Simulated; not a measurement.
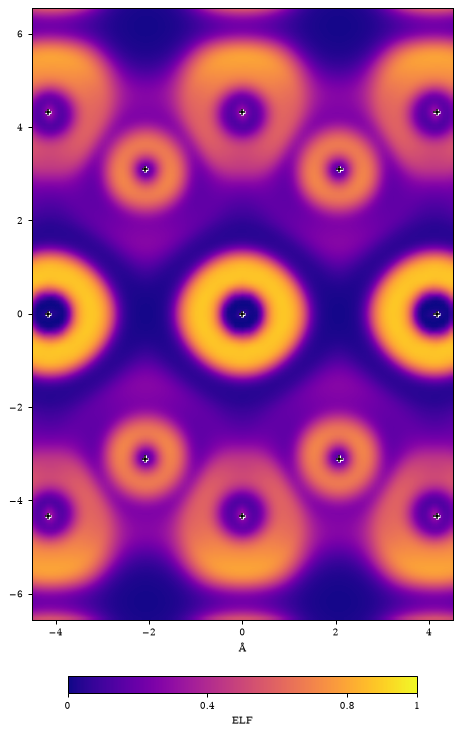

The electron localisation function on a plane through atoms (crosses mark nuclei in the plane).

All numbers below come from DFT r2SCAN, scalar-relativistic, plane waves, PAW.

Candidates:
A. BaAs$_{2}$Ru$_{2}$, a = 4.16 Å, b = 4.16 Å, c = 12.41 Å, α = 90.00°, β = 90.00°, γ = 90.00°. Space group I4/mmm; a cell that goes back to a database of computed crystals (as listed there, or changed since), not necessarily the ambient phase; computed without spin polarisation.
B. MoS$_{2}$, a = 3.15 Å, b = 3.15 Å, c = 12.09 Å, α = 90.00°, β = 90.00°, γ = 120.00°. Space group P6₃/mmc; a cell that goes back to a database of computed crystals (as listed there, or changed since), not necessarily the ambient phase; computed pressure about 3 GPa in this cell; the program warned that a starting moment wasn't kept; spin-polarised, but the moments vanished.

Question: Which system is this?

Answer: Candidate A: BaAs$_{2}$Ru$_{2}$ on the (100) plane of the conventional cell, which holds Ba, As and Ru. As–Ru (2.42 Å): the ELF is about 0.40 at the midpoint.

Wall times: r2SCAN single point (6 atoms), 2.2 min on one thread of AMD EPYC 9R45 (Zen 5); r2SCAN cell relaxation (5 atoms), 7.9 min on one thread of Intel Xeon Platinum 8259CL (Skylake/Cascade Lake). This isn't a like-for-like benchmark. The hosts were shared with other jobs. The program was a development build.
